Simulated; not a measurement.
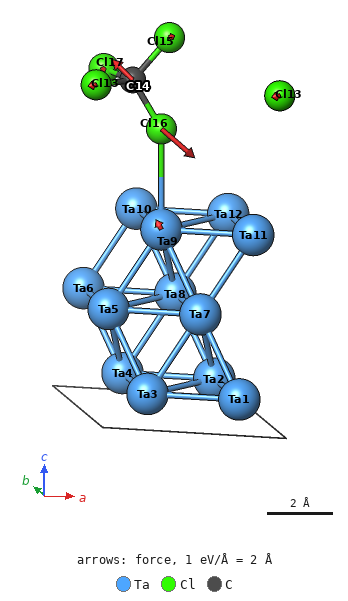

Starting geometry of a slab of composition Ta12CCl4 (cut from the Fm-3m phase) with the computed forces as red arrows. A ball-and-stick model of the cell of the calculation, outlined in the plane, without the vacuum (origin shifted), seen slightly off an axis.

Case: 1 CCl4 a cell, upright, over a top Ta site. The slab is the (1 1 1) face of Ta with CCl4 on it. 4 atoms are held fixed.

Computed with an electronic-structure code, DFT PBE+D3(BJ), scalar-relativistic, plane waves, PAW. (plane-wave cutoff 420 eV; k-point mesh 4 × 4 × 1; occupations gaussian; smearing width 0.1 eV; no spin polarisation; dipole correction; atoms relaxed in a fixed cell; force threshold 0.04 eV/Å; at most 100 steps)

What follows when this structure is relaxed?

Answer. It isn't relaxed: the largest force vector, on Cl16, is 0.70 eV/Å. The final displacements have little in common with the starting forces (cosine between the two patterns 0.21). Cl15 moves most: 4.38 Å at 78° to the normal (−c side). Largest moves by element: Cl 4.38 Å, C 2.92 Å, Ta 0.86 Å. The cell stays as it was. Among the contacts that change: Ta9–Cl17 5.355 → 2.523 Å, Ta12–Cl13 4.994 → 2.550 Å, Ta10–Cl17 4.998 → 2.558 Å, Ta11–Cl17 4.962 → 2.549 Å. New bonds form: Ta10–Cl16 (4.37 → 2.53 Å), Ta10–Cl17 (5.00 → 2.56 Å), Ta11–Cl16 (4.37 → 2.56 Å), Ta11–Cl17 (4.96 → 2.55 Å). Bonds break: C14–Cl16 (1.78 → 4.07 Å), C14–Cl17 (1.78 → 3.14 Å). Bond angles that change, for instance: Cl13–C14–Cl15 109.5° → 106.2°. Over 49 geometry steps the energy falls by 5.207 eV per cell of the calculation. The largest force component goes from 0.54 to 0.029 eV/Å. The forces were under the threshold at step 42, but the run went on from there.

Limits of the set-up: the periodic images lie only 5.9 Å apart, so the values are limited by the cell's size.

Time and hardware: the PBE+D3(BJ) relaxation behind this (17 atoms in its input) needed 24 min (wall time) on 4 threads of Arm Neoverse V1, with a peak memory of 2.3 GiB. Launch command: `dft run input.yaml --threads 4 --pin off --max-ram 10240MiB --backend cpu --events-out ev --progress --plain --runs-dir out`. The host was shared with other jobs. The program was a development build.
